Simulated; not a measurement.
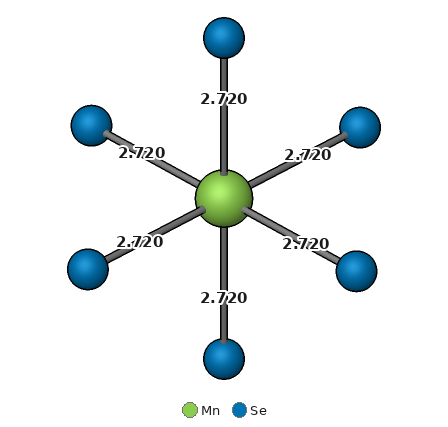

The surroundings of site Mn1 (at 0.000, 0.000, 0.000) in MnSe in space group Fm-3m, with bond lengths in Å.

Origin of the cell: the input geometry of an electronic-structure calculation (not necessarily at equilibrium).

```
Mn Se
1.0
     5.44000    0.00000    0.00000
     0.00000    5.44000    0.00000
     0.00000    0.00000    5.44000
Mn Se
4 4
Direct
  0.00000 0.00000 0.00000
  0.00000 0.50000 0.50000
  0.50000 0.00000 0.50000
  0.50000 0.50000 0.00000
  0.50000 0.00000 0.00000
  0.50000 0.50000 0.50000
  0.00000 0.00000 0.50000
  0.00000 0.50000 0.00000
```

Bond valence s = exp((R0 − d)/b), R0 fitted to published crystal structures with b = 0.37 Å; R0 in Å: Mn2+–Se 2.310.

Question: Calculate the bond-valence sum of Mn1 from the bonds drawn.

Answer: 6 × 0.330 = 1.98 v.u., against a formal valence of 2: a close match.

Question: And over the whole structure?

Answer:
```json
{"site": "Mn1", "x, y, z": "0.000, 0.000, 0.000", "formal valence": "+2", "bond-valence sum": "1.99", "difference": "-0.01"}
{"site": "Se1", "x, y, z": "0.500, 0.000, 0.000", "formal valence": "−2", "bond-valence sum": "1.99", "difference": "-0.01"}
```

These sums include all anions within 5 Å. The global instability index (root mean square of the differences over all atoms) is 0.01 v.u.: little strain. The cell was not relaxed for this table, and a volume that is off by a few per cent shifts all sums together.

Timing: the run behind this (2 atoms in its input) took 1.8 s on 2 threads (processor not recorded). The program was a development build.
